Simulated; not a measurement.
**Single-point calculation, with input and output: GaP**

System: GaP (P-1, 4 atoms in the cell).
Method: DFT PBEsol, scalar-relativistic, plane waves, PAW, PAW set soft_1, no spin polarisation.

The structure derives from a Materials Project entry. Figures and captions count atoms from 1; the log counts them from 0 in places.

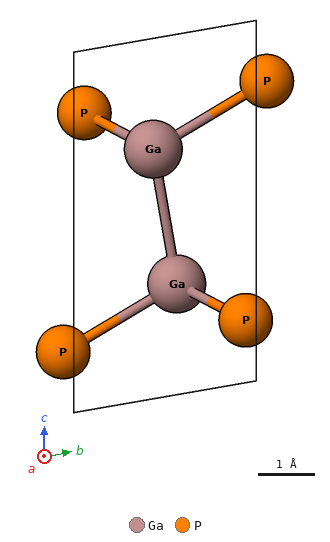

Figure 1. The input geometry (ball-and-stick view of the cell of the calculation, set on other vectors, along the a axis). Near neighbours in the crystal (not all of them lie inside the picture): Ga has 1 Ga at 2.55 Å and 3 P at 2.37 to 2.43 Å; P has 3 Ga at 2.37 to 2.43 Å and 1 P at 2.30 Å.

The input
```yaml
crystal:
  lattice:
    - [1.9387519396, 1.1193389542, 6.43811259]
    - [-1.9387519396, 1.1193389542, 6.43811259]
    - [0.0, -2.2386779085, 6.43811259]
  atoms:
    - { symbol: Ga, position: [0.3572018413, 0.5143970419, 0.4357994416] }
    - { symbol: Ga, position: [0.6427981587, 0.4856029581, 0.5642005584] }
    - { symbol: P, position: [-0.0111279472, 0.1267209932, 0.057796523] }
    - { symbol: P, position: [1.0111279472, 0.8732790068, 0.942203477] }
basis:
  ecutwfc: 420
kpoints:
  mp_grid: { grid: [9, 9, 9] }
hamiltonian:
  xc: pbesol
  pseudopotentials: { kind: paw, paw: { folder: soft_1 } }
scf:
  occupations: { method: gaussian, width: 0.05 }
output:
  forces: true
  stress: true
  eigenvalues: true
  write_density: true
  write_potential: true
  elf: true
  volumetric_format: npy
```

Machine: 1 thread of Arm Neoverse N1, 98 GiB of memory available, shared host.

Command:
```bash
dft run input.yaml --threads 1 --pin off --max-ram 2048MiB --backend cpu --events-out ev --progress --plain --runs-dir out
```

Output
```
Warning: [file] the record states the generating functional pbe (its physics header spells it `PBE`), which answers neither for hamiltonian.xc's functional nor for the pbesol family's — results may be inconsistent (PPs are generated against a specific XC)
Warning: [file] the record states the generating functional pbe (its physics header spells it `PBE`), which answers neither for hamiltonian.xc's functional nor for the pbesol family's — results may be inconsistent (PPs are generated against a specific XC)
basis.fft_grid_basis auto: the FFT boxes are laid along the combinations [[1, -1, 0], [0, 1, 0], [0, -1, 1]] of the cell's own vectors, 3.878, 6.816 and 3.878 Å long. The dense box has 27×48×27 points. Along the cell's own vectors, as sized, it would have 48×48×48, 3.16 times as many. basis.fft_grid_basis: typed keeps the cell's own vectors: state it where this run's energies or levels are differenced outside the engine with another run's, or held beside a run that keeps those vectors. Those combinations have planes normal to reciprocal vector 3, as the cell's own vectors have. Each planar average written beside output.write_density, output.write_potential has a row for each plane of the box: 27. The volumetric files lie along those combinations, not along the cell's own vectors: a cube or XSF file states them, and fields.json those of NumPy files.
Engine: dft, aarch64-unknown-linux-gnu
Pseudopotentials: kind: paw
Pseudopotential: Ga, paw, valence charge 13, recommended cutoff 420 eV (normal), [file]
Pseudopotential: P, paw, valence charge 5, recommended cutoff 420 eV (normal), [file]
Functional definition: PBEsol
  exchange = pbesol_x
  correlation = pbesol_c
Crystal: 4 atoms, lattice volume = 83.829 Å³
Basis set: ecut = 420 eV, 1677 PW (Γ), FFT grids on a1−a2, a2, −a2+a3, exchange–correlation on 54×96×54 points (8 copies of the dense FFT grid, shifted against one another)
Bands: 22, of which v1, the nominal top of the filled ones, is band 18 counted from 1 (17 counted from 0)
Symmetry: 2 space group operations
Space group: P-1 (ITA 2), of the structure as read, at distance tolerance 4.4e-5 Å
k-points: 365 of 729
Non-local potential: Ga, projectors of the file, l = 0: 2, l = 1: 2, l = 2: 3, l = 3: 1
Non-local potential: P, projectors of the file, l = 0: 2, l = 1: 2, l = 2: 1
PAW form: soft (Blöchl's): semilocal exchange-correlation on the pseudo side does not see the compensation charge
PAW frozen core: Ga, regenerated for the run's functional, and the local potential with it (the file was generated under x = pbe(κ = 0.804, μ = 0.2195149727645171), c = pbe(β = 0.06672455060314922))
PAW frozen core: P, regenerated for the run's functional, and the local potential with it (the file was generated under x = pbe(κ = 0.804, μ = 0.2195149727645171), c = pbe(β = 0.06672455060314922))
PAW one-centre angular grid: Ga, 590 points (default); XC on 64 Gauss nodes
PAW one-centre angular grid: P, 110 points (default); XC on 64 Gauss nodes
Initial density: superposition of atomic densities (chi_scale 0.1, normalization cell, long waves kept (reshape's long-wave potential 0.09 eV rms))
Initial wavefunctions: pseudopotential atomic-orbital guess
Functional: x = pbesol(κ = 0.804, μ = 0.12345679012345678), c = pbesol(β = 0.046)
SCF iter   1: F=—  HF=-8967.678959 eV  |F-HF|=—  |Δ(HF+E_count)|=         —  Δρ=4.14e-2  dr2=1.24e0  ethr=3.10e-3  ⟨swp⟩=7.1  Hψ=43302  notcnv=0
preconditioner: auto → Resta (q_TF=auto, 2.370 Å⁻¹)  ε∞=4.3  [insulator: Δε(μ)=0.444 eV  Ē_g=13.485 eV  σ=0.050 eV  W_gap=1.00  n_scr=22 (ndim 8)  ℏωp=24.3 eV  f_vac=0.000  D(μ)=0.00/eV (n_scr^D=0)  ε∞_Penn≈4.3]
SCF iter   2: F=—  HF=-8967.472885 eV  |F-HF|=—  |Δ(HF+E_count)|=   2.06e-1  Δρ=2.37e-2  dr2=3.66e-1  ethr=3.10e-3  ⟨swp⟩=2.0  Hψ=12289  notcnv=0
SCF iter   3: F=—  HF=-8967.391789 eV  |F-HF|=—  |Δ(HF+E_count)|=   8.11e-2  Δρ=2.82e-3  dr2=7.06e-3  ethr=1.02e-3  ⟨swp⟩=2.2  Hψ=11187  notcnv=0
SCF iter   4: F=—  HF=-8967.392292 eV  |F-HF|=—  |Δ(HF+E_count)|=   5.03e-4  Δρ=1.76e-3  dr2=2.91e-3  ethr=1.96e-5  ⟨swp⟩=2.0  Hψ=16066  notcnv=0
SCF iter   5: F=—  HF=-8967.390502 eV  |F-HF|=—  |Δ(HF+E_count)|=   1.79e-3  Δρ=7.51e-4  dr2=4.35e-4  ethr=8.10e-6  ⟨swp⟩=2.0  Hψ=15156  notcnv=0
SCF iter   6: F=—  HF=-8967.390819 eV  |F-HF|=—  |Δ(HF+E_count)|=   3.17e-4  Δρ=1.25e-4  dr2=9.70e-6  ethr=1.21e-6  ⟨swp⟩=2.0  Hψ=10987  notcnv=0
SCF iter   7: F=—  HF=-8967.390833 eV  |F-HF|=—  |Δ(HF+E_count)|=   1.44e-5  Δρ=2.98e-5  dr2=5.69e-7  ethr=2.69e-8  ⟨swp⟩=2.4  Hψ=12756  notcnv=0
SCF iter   8: F=-8967.390835 eV  HF=-8967.390834 eV  |F-HF|=2.53e-8  |Δ(HF+E_count)|=   1.06e-6  Δρ=5.94e-6  dr2=4.27e-8  ethr=2.78e-10  ⟨swp⟩=13.0  Hψ=69490  notcnv=0
SCF 1 converged in 8 iterations: F = -8967.390835 eV  dr2 = 4.27e-8
  greatest PAW one-centre occupation: 0.994 electrons in one spin orbital (limit 2), on the Ga atom at site 1 (counted from 0), in its partial waves of l = 2
```

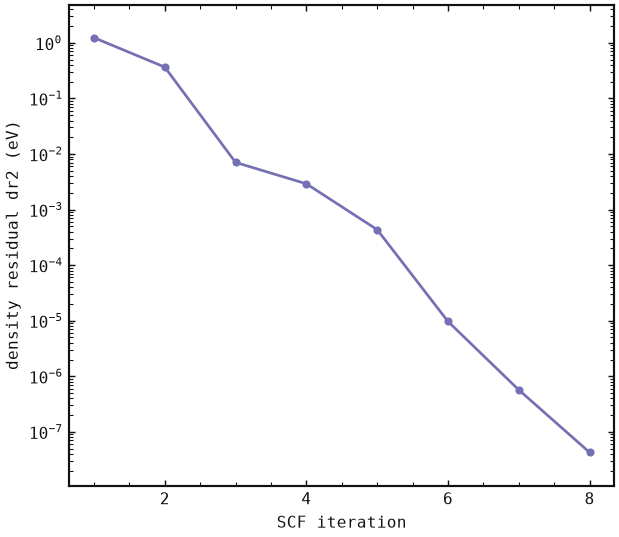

Figure 2. Convergence of the self-consistent field: density residual dr2 against the SCF iteration. The residual falls at every step.

```
SCF converged after 8 iterations
Free energy (F): -8967.390835 eV
Harris-Foulkes:  -8967.390834 eV  (|F-HF|=2.53e-8)
Internal energy: -8967.390832 eV  (E = F + TS)
E sigma→0 (E₀):  -8967.390833 eV
Entropy (-TS):   -0.000002 eV (-0.001 meV/atom)
Fermi energy:    7.047273 eV
--- Per-component energies (eV) ---
  E_band       = -129.760671
  E_kinetic    = 358.641262
  E_local      = -3449.243003  (includes V_loc(G=0)·N_el)
  E_nonlocal   = -120.874781
  E_hartree    = 2070.259078
  E_xc         = -269.062867
  E_vxc        = -233.004881  (∫ρ·V_xc dr)
  E_paw        = -4988.352797  (= ΣΔE_a)
  E_vpaw       = -825.788790  (= ΣTr[D̂ρ^β])
  E_aug_tail   = -0.000401  (compensation charges beyond the density's cutoff)
  E_ewald      = -2570.575473
  E_core_change = 1.818150  (= ΣΔE_core)
  E_smearing   = -0.000002  (= −TS)
  E_closure    = 0.000000  (closes the sum)
  Σ components = -8967.390835   (vs F -8967.390835, Δ=0.00e0)
--- Forces (eV/Å), atoms counted from 1 ---
  atom   1  Ga     0.42355240    -0.05474486     0.22006481
  atom   2  Ga    -0.42355240     0.05474486    -0.22006481
  atom   3  P      0.28523193    -0.01631060    -0.43285188
  atom   4  P     -0.28523193     0.01631060     0.43285188
  max |Σ_I F_I| component: 0.00e0 eV/Å
--- Stress (GPa, compression-positive) ---
       -3.263852       0.284706       1.169955
        0.284706      -2.112667      -0.073296
        1.169955      -0.073296      -5.399425
  P = ⅓ Tr σ = -3.5920 GPa (-35.920 kbar)
--- Band table (eV; the first three rows and the last of 365) ---
  k-point 0: bands = ["-7.8564", "-7.7696", "-7.7579", "-7.7496", "-7.7361", "-7.7200", "-7.6875", "-7.6063", "-7.5897", "-7.5663", "-6.1099", "-3.6092", "-0.1341", "5.1120", "5.3906", "6.3368", "6.8005", "6.9526", "8.1299", "8.2368", "9.5507", "10.3338"]
  k-point 1: bands = ["-7.8546", "-7.7804", "-7.7598", "-7.7529", "-7.7342", "-7.7175", "-7.6869", "-7.6073", "-7.5922", "-7.5571", "-5.9819", "-3.4956", "-0.0474", "4.3517", "5.0286", "5.6981", "6.1153", "6.7945", "8.6709", "8.9242", "9.8249", "10.5252"]
  k-point 2: bands = ["-7.8516", "-7.8085", "-7.7745", "-7.7496", "-7.7239", "-7.7139", "-7.6833", "-7.6110", "-7.5943", "-7.5389", "-5.6246", "-3.1697", "0.1258", "3.0542", "3.8739", "4.8064", "5.5609", "6.2359", "9.0226", "9.3417", "9.5286", "11.4092"]
  k-point 364: bands = ["-7.8600", "-7.8242", "-7.8188", "-7.7468", "-7.7176", "-7.6912", "-7.6640", "-7.6081", "-7.5994", "-7.5248", "-4.7228", "-2.2922", "-0.3662", "1.5353", "2.4417", "4.0843", "4.7737", "5.1546", "8.3766", "8.9955", "9.3817", "11.6125"]
```

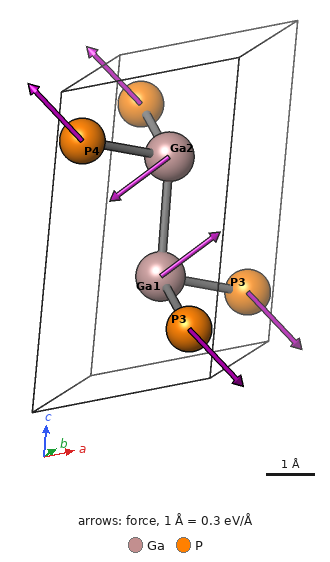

Figure 3. Forces on the atoms as pink arrows (ball-and-stick view of the cell of the calculation, set on other vectors, seen slightly off an axis; atoms are numbered from 1 in the order of the input). The largest act on P3, P4 (0.52 eV/Å); Ga1, Ga2 (0.48 eV/Å). The geometry is not a stationary point of this energy.

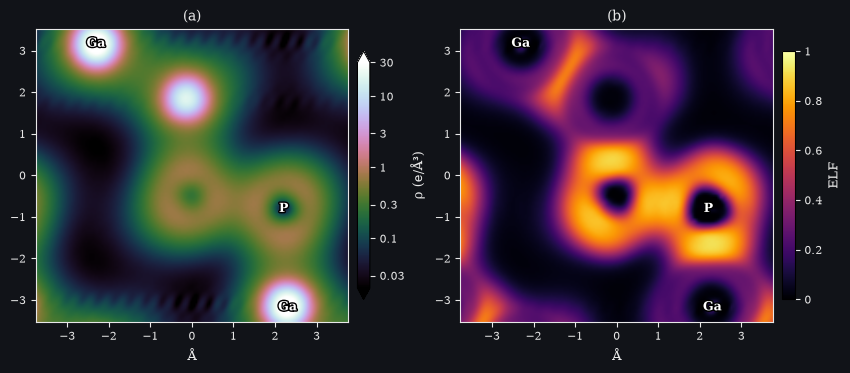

Figure 4. (a) valence electron density; (b) ELF on the (11̄0) plane of the conventional cell. Atoms in the plane: Ga and P. Ga–P (2.37 Å): ρ is about 0.55 e/Å³ halfway; the ELF is about 0.75 at the midpoint. Away from the nuclei the density in this plane falls to 0.01 e/Å³ at its lowest. The plotted fields are those of the smooth pseudo-waves, so they aren't physical inside the PAW spheres.

Summary

```csv
quantity,value
outcome,converged
space group (tolerance 0.01 Å),P-1 (2)
electrons treated,36
free energy,−8967.3908 eV
Fermi energy,7.047 eV
gap on the k-point mesh,0.20 eV
pressure,−3.59 GPa
largest force (length of the vector),0.519 eV/Å
wall time,1.7 min
peak memory,0.69 GiB
```

Remarks

The program warns: the PAW datasets were made with another functional.
